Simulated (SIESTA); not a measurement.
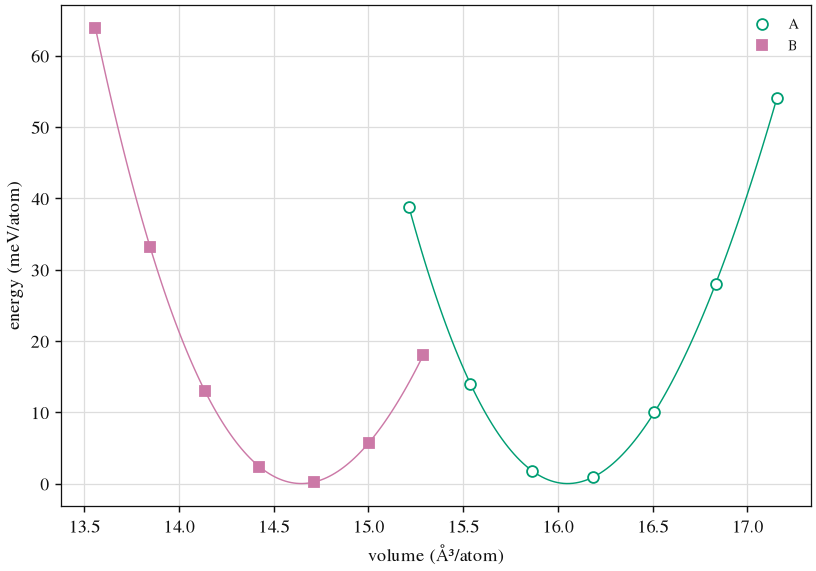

The figure compares two calculations of the energy against volume, each curve from its own zero. The first is for TaRu, space group Pm-3m (No. 221).

The cell holds 2 atoms.

Calculation (SIESTA 5.4.2): DFT in numerical atomic orbitals with pseudopotentials, no spin polarisation; energies at scaled volumes of the given cell, shape and fractions fixed, counted from the fit's minimum, third-order Birch-Murnaghan fit. Level: PBE.

k mesh 8×8×8; occupations Fermi–Dirac; smearing width 0.05 eV; potentials PseudoDojo 0.4 standard, converted to PSML; program settings basis DZP, mesh cutoff 800 Ry.

In the second, Ta is replaced by Ti on all its sites, which gives TiRu in the same structure. The second calculation uses k mesh 9×9×9.

### Which of A and B is the second calculation, and what did the change do?

B. The equilibrium volume falls from 16.05 to 14.65 Å³/atom (−8.7 %) and the bulk modulus falls from 258 to 221 GPa (−14 %).

For TaRu, limits of the calculation: mulliken charges of long orbitals; short basis over semicore shells.

For TiRu, limits of the calculation: mulliken charges of long orbitals.

V0 and the bulk modulus come from third-order Birch–Murnaghan fits.

Of two timed runs behind this (PBE equation of state; inputs of 2 atoms), the shorter needed 12 min of wall time and the longer 14 min, on one thread of Arm Neoverse V1. The hosts were shared with other jobs, which can slow a run.
